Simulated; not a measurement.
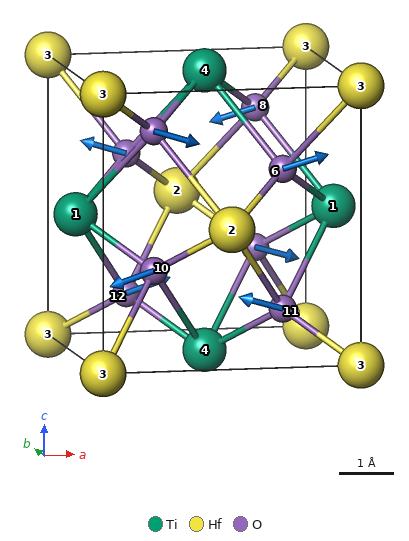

A relaxation of a crystal of HfTiO$_{4}$ (set up in Pban). The starting structure is drawn; blue arrows show the displacements (the part carried along by the change of the cell is left out), magnified 3 times.

The picture is a ball-and-stick view of the cell of the calculation, seen slightly off an axis.

Case: 2 of 4 Hf sites taken by Ti, cell and atoms relaxed.

All numbers below come from DFT PBE, scalar-relativistic, plane waves, PAW. (plane-wave cutoff 420 eV; k-point mesh 6 × 6 × 4; occupations gaussian; smearing width 0.02 eV; no spin polarisation; cell and atoms relaxed; force threshold 0.015 eV/Å; at most 60 steps)

Q: Atoms of which element are displaced furthest, and by how much?

A: Oxygen: up to 0.31 Å, against 0.00 Å for titanium.

Q: What happened in the run?

A: The largest moves relative to the cell, 0.31 Å, are those of O atoms. Ti and Hf stay in place. Cell: a 4.945 → 5.106 Å (+3.3 %), b 4.945 → 4.902 Å (−0.9 %), c 5.303 → 5.110 Å (−3.6 %). Volume −1.4 %. Some distances before and after: Hf–O 2.455 → 2.208 Å, Hf–O 1.979 → 2.204 Å, O–Ti 1.979 → 1.873 Å, O–Ti 2.455 → 2.550 Å. Among the angles between lasting bonds that change: Ti–O–Hf 109.2° → 96.0°, Hf–O–Ti 109.2° → 120.1°, Ti–O–Hf 90.8° → 95.9°. The space group (tolerance 0.01 Å) goes from Pban (No. 50) to P4/nbm (No. 125). Over 7 accepted moves (9 points after the start) the energy falls by 115 meV per atom. The largest force component goes from 2.2 to 0.001 eV/Å. The pressure goes from 2.13 to 0.00 GPa. At 2 points the geometry stayed and the basis and grid were re-selected for the new cell (energy shift of less than 0.05 meV per atom at most each time).

Timing: the PBE cell relaxation behind this (12 atoms in its input) took 4.8 min on 2 threads of Intel Xeon Platinum 8259CL (Skylake/Cascade Lake), with a peak memory of 0.78 GiB. The command was `dft run input.yaml --threads 2 --pin off --max-ram 5120MiB --backend cpu --events-out ev --progress --plain --runs-dir out`. The host was shared, so the time is rough. The program was a development build.
